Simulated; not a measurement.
**Two runs on Ba$_{2}$N**

System: Ba$_{2}$N (R-3m, 3 atoms in the cell).
Method of run 1: DFT r2SCAN, spin-orbit coupling, plane waves, PAW.

The structure derives from an entry of the Crystallography Open Database. Text and figures count atoms from 1; the logs count them from 0 in places.

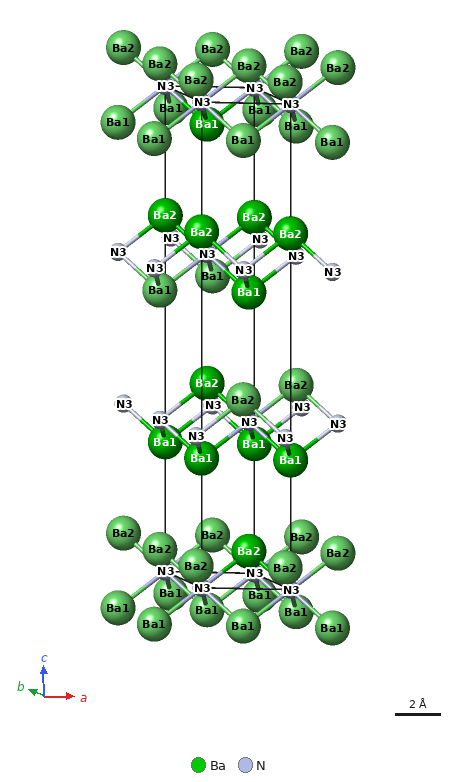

**Figure 1.** The structure as given in the input (ball-and-stick view of the cell 3 times as large as that of the calculation, set on its symmetry axes, seen slightly off an axis; neighbours outside the cell are drawn fainter; atoms are numbered from 1 in the order of the input). An atom can appear more than once, as a periodic image. Near neighbours in the periodic cell (some may lie outside the picture): Ba has 3 N at 2.73 Å; N has 6 Ba at 2.73 Å.

Input, run 1:
```yaml
crystal:
  lattice:
    - [1.995398932, 1.1520441106, 7.3596693999]
    - [-1.995398932, 1.1520441106, 7.3596693999]
    - [0.0, -2.304088221, 7.3596693999]
  atoms:
    - { symbol: Ba, position: [0.2669, 0.2669, 0.2669] }
    - { symbol: Ba, position: [0.7331, 0.7331, 0.7331] }
    - { symbol: "N", position: [0.0, 0.0, 0.0] }
basis:
  ecutwfc: 500
  ecutrho_ratio: 4
kpoints:
  mp_grid: { grid: [6, 6, 6] }
hamiltonian:
  xc: r2scan
scf:
  occupations: { method: gaussian, width: 0.05 }
output:
  forces: true
  stress: true
  eigenvalues: true
  populations: true
  topological_invariants: true
magnetization:
  noncollinear: true
  spin_orbit: true
```

Command:
```bash
dft run input.yaml --threads 4 --pin off --max-ram 9216MiB --backend cpu --events-out ev --progress --plain --runs-dir out
```

Hardware: 4 threads of Arm Neoverse V2, 24 GiB of memory available, shared host.

Output, shortened to warnings, some set-up lines, iterations and results (run 1):
```
Basis set: ecut = 500 eV, 2583 PW (Γ), FFT grids on a1−a3, a2−a3, a3, exchange–correlation on 120×120×240 points (64 copies of the dense FFT grid, shifted against one another)
Symmetry: 12 space group operations + 12 with time reversal
k-points: 32 of 216
Initial density: superposition of atomic densities (chi_scale 0.1, normalization cell, long waves kept (reshape's long-wave potential 0.27 eV rms))
[...]
SCF iter   1: F=—  HF=-12288.287913 eV  |F-HF|=—  |Δ(HF+E_count)|=         —  Δρ=2.61e-2  dr2=7.80e-1  dr2_τ=1.15e-2  dr2_m=0.00e0 (ungated)  ethr=3.10e-3  |M|=0.00e0 …
SCF iter   2: F=—  HF=-12288.540593 eV  |F-HF|=—  |Δ(HF+E_count)|=   2.53e-1  Δρ=1.99e-2  dr2=5.95e-1  dr2_τ=2.28e-3  dr2_m=0.00e0 (ungated)  ethr=3.10e-3  |M|=0.00e0 …
SCF iter   3: F=—  HF=-12288.661911 eV  |F-HF|=—  |Δ(HF+E_count)|=   1.21e-1  Δρ=1.56e-2  dr2=2.63e-1  dr2_τ=1.25e-2  dr2_m=0.00e0 (ungated)  ethr=2.38e-3  |M|=0.00e0 …
SCF iter   4: F=—  HF=-12288.634873 eV  |F-HF|=—  |Δ(HF+E_count)|=   2.70e-2  Δρ=4.59e-3  dr2=3.19e-2  dr2_τ=2.45e-4  dr2_m=0.00e0 (ungated)  ethr=1.05e-3  |M|=0.00e0 …
SCF iter   5: F=—  HF=-12288.639367 eV  |F-HF|=—  |Δ(HF+E_count)|=   4.49e-3  Δρ=2.32e-3  dr2=1.13e-2  dr2_τ=1.34e-4  dr2_m=0.00e0 (ungated)  ethr=1.28e-4  |M|=0.00e0 …
SCF iter   6: F=—  HF=-12288.638572 eV  |F-HF|=—  |Δ(HF+E_count)|=   7.95e-4  Δρ=6.12e-4  dr2=1.11e-3  dr2_τ=1.65e-6  dr2_m=0.00e0 (ungated)  ethr=4.53e-5  |M|=0.00e0 …
SCF iter   7: F=—  HF=-12288.638494 eV  |F-HF|=—  |Δ(HF+E_count)|=   7.74e-5  Δρ=1.15e-4  dr2=6.53e-5  dr2_τ=1.19e-7  dr2_m=0.00e0 (ungated)  ethr=4.44e-6  |M|=0.00e0 …
SCF iter   8: F=—  HF=-12288.638419 eV  |F-HF|=—  |Δ(HF+E_count)|=   7.50e-5  Δρ=9.58e-5  dr2=1.78e-5  dr2_τ=1.57e-7  dr2_m=0.00e0 (ungated)  ethr=2.61e-7  |M|=0.00e0 …
SCF iter   9: F=—  HF=-12288.638417 eV  |F-HF|=—  |Δ(HF+E_count)|=   2.39e-6  Δρ=2.31e-5  dr2=1.23e-6  dr2_τ=8.47e-9  dr2_m=0.00e0 (ungated)  ethr=7.10e-8  |M|=0.00e0 …
SCF iter  10: F=-12288.638417 eV  HF=-12288.638417 eV  |F-HF|=5.23e-9  |Δ(HF+E_count)|=   2.40e-7  Δρ=4.77e-6  dr2=4.98e-8  dr2_τ=4.69e-10  dr2_m=0.00e0 (ungated)  …
SCF 1 converged in 10 iterations: F = -12288.638417 eV  dr2 = 4.98e-8
SCF converged after 10 iterations
Magnetization: |M| = 0.0000 μB,  M = (+0.0000, +0.0000, +0.0000) μB
Absolute magnetization: 0.0000 μB (∫|m|)
  site 0: m = (+0.0000, +0.0000, +0.0000) μB, |m| = 0.0000 μB  (R = 1.13 Å)
  site 1: m = (+0.0000, +0.0000, +0.0000) μB, |m| = 0.0000 μB  (R = 1.13 Å)
  site 2: m = (+0.0000, +0.0000, +0.0000) μB, |m| = 0.0000 μB  (R = 1.13 Å)
Free energy (F): -12288.638417 eV
Harris-Foulkes:  -12288.638417 eV  (|F-HF|=5.23e-9)
Internal energy: -12288.636366 eV  (E = F + TS)
E sigma→0 (E₀):  -12288.637391 eV
Entropy (-TS):   -0.002051 eV (-0.684 meV/atom)
Fermi energy:    8.230531 eV
--- Per-component energies (eV) ---
  E_band       = -116.477144
  E_kinetic    = 467.771169
  E_local      = -1189.891906  (includes V_loc(G=0)·N_el)
  E_nonlocal   = 157.346999
  E_hartree    = 449.540212
  E_xc         = -374.292541
  E_vxc        = -380.558293  (∫ρ·V_xc dr)
  E_paw        = -10604.258465  (= ΣΔE_a)
  E_vpaw       = -89.783039  (= ΣTr[D̂ρ^β])
  E_aug_tail   = 0.000015  (compensation charges beyond the density's cutoff)
  E_vtau       = 19.561915  (kinetic-family band-sum trace: ∫τ·v_τ [+ j·A + Jᵃ·Aᵃ] dr)
  E_ewald      = -1194.961741
  E_core_change = 0.109891  (= ΣΔE_core)
  E_smearing   = -0.002051  (= −TS)
  E_closure    = 0.000000  (closes the sum)
  Σ components = -12288.638417   (vs F -12288.638417, Δ=0.00e0)
--- Forces (eV/Å), atoms counted from 1 ---
  atom   1  Ba    -0.00000000    -0.00000000    -0.09405721
  atom   2  Ba    -0.00000000     0.00000000     0.09405721
  atom   3  N      0.00000000    -0.00000000     0.00000000
  max |Σ_I F_I| component: 5.78e-19 eV/Å
--- Stress (GPa, compression-positive) ---
        0.823090       0.000000       0.000000
        0.000000       0.823090       0.000000
        0.000000       0.000000       2.011242
  P = ⅓ Tr σ = 1.2191 GPa (12.191 kbar)
--- Löwdin populations: 3 sites ---
  site symbol       q [e]
     0     Ba      8.6082
     1     Ba      8.6082
     2      N      6.7816
  spilling = 0.040078 (of n_electrons = 25.000000)
--- Topological invariants of the lowest 25 bands, as many as the electrons (of this functional, at the state reached) ---
  no Z2 indices: the filled and the empty bands touch
  bands 25 and 26 are not found separated in these cells of the mesh, within one of each symmetry-equivalent set of those that the search began with, neighbours on one line: 28
    smallest gap kept 0 eV, known to 1.0e-3 eV, at k = (0.3333, 0.3333, 0.5000) in reciprocal vectors, cells: 28
  smallest direct gap kept (no minimum is searched for): 0 eV, known to 1.0e-3 eV, at k = (0.0000, 0.0000, 0.0000) in reciprocal vectors
  plane       ν
[...]
```

The input of run 2 differs as follows (lines with − go, lines with + come):
```diff
-    - [1.995398932, 1.1520441106, 7.3596693999]
-    - [-1.995398932, 1.1520441106, 7.3596693999]
-    - [0.0, -2.304088221, 7.3596693999]
+    - [1.9684307757, 1.1364740383, 7.2602022148]
+    - [-1.9684307757, 1.1364740383, 7.2602022148]
+    - [0.0, -2.2729480764, 7.2602022149]
```

How does run 2 compare with run 1?

With the same functional and potentials, run 2 lies 16.9 meV per atom higher. The pressure goes from 1.22 to 2.84 GPa. The largest force goes from 0.094 to 0.352 eV/Å. The volume per atom goes from 33.84 to 32.48 Å³. The cell is scaled evenly with the atoms at fixed fractional positions, so −ΔP/Δ ln V estimates the bulk modulus midway between the two volumes: about 40 GPa. The number of SCF iterations is the same. The plane waves at Γ go from 2583 to 2463.

Output, shortened to warnings, some set-up lines, iterations and results (run 2):
```
Basis set: ecut = 500 eV, 2463 PW (Γ), FFT grids on a1−a3, a2−a3, a3, exchange–correlation on 120×120×240 points (64 copies of the dense FFT grid, shifted against one another)
Symmetry: 12 space group operations + 12 with time reversal
k-points: 32 of 216
Initial density: superposition of atomic densities (chi_scale 0.1, normalization cell, long waves kept (reshape's long-wave potential 0.26 eV rms))
[...]
SCF iter   1: F=—  HF=-12288.233651 eV  |F-HF|=—  |Δ(HF+E_count)|=         —  Δρ=2.56e-2  dr2=8.78e-1  dr2_τ=1.57e-2  dr2_m=0.00e0 (ungated)  ethr=3.10e-3  |M|=0.00e0 …
SCF iter   2: F=—  HF=-12288.498563 eV  |F-HF|=—  |Δ(HF+E_count)|=   2.65e-1  Δρ=2.03e-2  dr2=6.47e-1  dr2_τ=2.16e-3  dr2_m=0.00e0 (ungated)  ethr=3.10e-3  |M|=0.00e0 …
SCF iter   3: F=—  HF=-12288.606561 eV  |F-HF|=—  |Δ(HF+E_count)|=   1.08e-1  Δρ=1.52e-2  dr2=2.36e-1  dr2_τ=9.80e-3  dr2_m=0.00e0 (ungated)  ethr=2.59e-3  |M|=0.00e0 …
SCF iter   4: F=—  HF=-12288.585471 eV  |F-HF|=—  |Δ(HF+E_count)|=   2.11e-2  Δρ=6.03e-3  dr2=5.01e-2  dr2_τ=4.81e-4  dr2_m=0.00e0 (ungated)  ethr=9.45e-4  |M|=0.00e0 …
SCF iter   5: F=—  HF=-12288.587235 eV  |F-HF|=—  |Δ(HF+E_count)|=   1.76e-3  Δρ=1.88e-3  dr2=6.62e-3  dr2_τ=6.60e-5  dr2_m=0.00e0 (ungated)  ethr=2.00e-4  |M|=0.00e0 …
SCF iter   6: F=—  HF=-12288.587651 eV  |F-HF|=—  |Δ(HF+E_count)|=   4.16e-4  Δρ=4.17e-4  dr2=4.30e-4  dr2_τ=4.27e-6  dr2_m=0.00e0 (ungated)  ethr=2.65e-5  |M|=0.00e0 …
SCF iter   7: F=—  HF=-12288.587708 eV  |F-HF|=—  |Δ(HF+E_count)|=   5.73e-5  Δρ=2.52e-4  dr2=1.32e-4  dr2_τ=7.92e-7  dr2_m=0.00e0 (ungated)  ethr=1.72e-6  |M|=0.00e0 …
SCF iter   8: F=—  HF=-12288.587703 eV  |F-HF|=—  |Δ(HF+E_count)|=   5.45e-6  Δρ=1.92e-4  dr2=6.09e-5  dr2_τ=7.13e-7  dr2_m=0.00e0 (ungated)  ethr=5.27e-7  |M|=0.00e0 …
SCF iter   9: F=—  HF=-12288.587622 eV  |F-HF|=—  |Δ(HF+E_count)|=   8.11e-5  Δρ=2.50e-5  dr2=1.60e-6  dr2_τ=3.44e-9  dr2_m=0.00e0 (ungated)  ethr=2.44e-7  |M|=0.00e0 …
SCF iter  10: F=-12288.587622 eV  HF=-12288.587622 eV  |F-HF|=1.48e-9  |Δ(HF+E_count)|=   4.36e-8  Δρ=7.42e-6  dr2=9.14e-8  dr2_τ=9.71e-10  dr2_m=0.00e0 (ungated)  …
SCF 1 converged in 10 iterations: F = -12288.587622 eV  dr2 = 9.14e-8
SCF converged after 10 iterations
Magnetization: |M| = 0.0000 μB,  M = (+0.0000, +0.0000, +0.0000) μB
Absolute magnetization: 0.0000 μB (∫|m|)
  site 0: m = (+0.0000, +0.0000, +0.0000) μB, |m| = 0.0000 μB  (R = 1.11 Å)
  site 1: m = (+0.0000, +0.0000, +0.0000) μB, |m| = 0.0000 μB  (R = 1.11 Å)
  site 2: m = (+0.0000, +0.0000, +0.0000) μB, |m| = 0.0000 μB  (R = 1.11 Å)
Free energy (F): -12288.587622 eV
Harris-Foulkes:  -12288.587622 eV  (|F-HF|=1.48e-9)
Internal energy: -12288.585566 eV  (E = F + TS)
E sigma→0 (E₀):  -12288.586594 eV
Entropy (-TS):   -0.002056 eV (-0.685 meV/atom)
Fermi energy:    8.635148 eV
--- Per-component energies (eV) ---
  E_band       = -105.841750
  E_kinetic    = 469.736259
  E_local      = -1169.372373  (includes V_loc(G=0)·N_el)
  E_nonlocal   = 157.675095
  E_hartree    = 444.037025
  E_xc         = -374.977916
  E_vxc        = -381.523420  (∫ρ·V_xc dr)
  E_paw        = -10604.460449  (= ΣΔE_a)
  E_vpaw       = -89.995881  (= ΣTr[D̂ρ^β])
  E_aug_tail   = 0.000016  (compensation charges beyond the density's cutoff)
  E_vtau       = 19.563659  (kinetic-family band-sum trace: ∫τ·v_τ [+ j·A + Jᵃ·Aᵃ] dr)
  E_ewald      = -1211.333114
  E_core_change = 0.109891  (= ΣΔE_core)
  E_smearing   = -0.002056  (= −TS)
  E_closure    = -0.000000  (closes the sum)
  Σ components = -12288.587622   (vs F -12288.587622, Δ=0.00e0)
--- Forces (eV/Å), atoms counted from 1 ---
  atom   1  Ba    -0.00000000    -0.00000000    -0.35180908
  atom   2  Ba     0.00000000     0.00000000     0.35180908
  atom   3  N     -0.00000000     0.00000000    -0.00000000
  max |Σ_I F_I| component: 1.45e-18 eV/Å
--- Stress (GPa, compression-positive) ---
        2.389800       0.000000      -0.000000
        0.000000       2.389800       0.000000
       -0.000000       0.000000       3.732859
  P = ⅓ Tr σ = 2.8375 GPa (28.375 kbar)
--- Löwdin populations: 3 sites ---
  site symbol       q [e]
     0     Ba      8.5893
     1     Ba      8.5893
     2      N      6.7900
  spilling = 0.041256 (of n_electrons = 25.000000)
--- Topological invariants of the lowest 25 bands, as many as the electrons (of this functional, at the state reached) ---
  no Z2 indices: the filled and the empty bands touch
  bands 25 and 26 are not found separated in these cells of the mesh, within one of each symmetry-equivalent set of those that the search began with, neighbours on one line: 28
    smallest gap kept 0 eV, known to 1.4e-3 eV, at k = (0.3333, 0.3333, 0.5000) in reciprocal vectors, cells: 28
  smallest direct gap kept (no minimum is searched for): 0 eV, known to 1.4e-3 eV, at k = (0.0000, 0.0000, 0.0000) in reciprocal vectors
  plane       ν
[...]
```

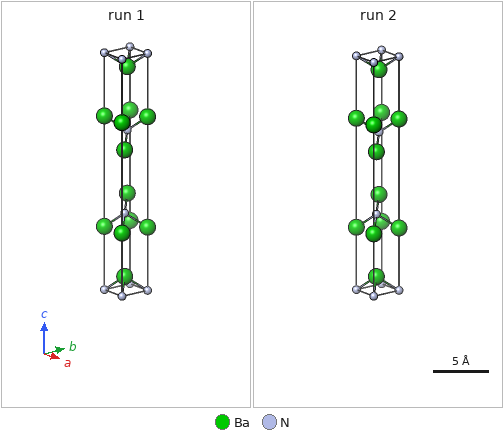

**Figure 2.** The two input geometries at one scale (ball-and-stick view of the cell 3 times as large as that of the calculation, set on its symmetry axes, seen slightly off an axis). The atoms keep their places relative to the cell (all moves are under 0.005 Å). The drawn cell changes as follows: a = b 3.991 → 3.937 Å (−1.4 %), c 22.079 → 21.781 Å (−1.4 %); the volume changes by −4.0 %. Among the contacts that change: Ba–N 2.731 → 2.694 Å.

The two runs side by side:

| quantity | run 1 | run 2 |
| --- | --- | --- |
| outcome | converged | converged |
| free energy per atom (eV) | −4096.2128 | −4096.1959 |
| energy per atom, smearing taken to zero (eV) | −4096.2125 | −4096.1955 |
| gap on the mesh (eV) | 0.00 | 0.00 |
| net moment of the cell (μB) | 0.00 | 0.00 |
| absolute moment of the cell (μB) | 0.00 | 0.00 |
| pressure (GPa) | 1.22 | 2.84 |
| volume per atom (Å³) | 33.84 | 32.48 |
| largest force (eV/Å) | 0.094 | 0.352 |
| SCF iterations | 10 | 10 |
| irreducible k-points | 32 | 32 |
| plane waves at Γ | 2583 | 2463 |
| wall time (shared host) | 18 s | 18 s |
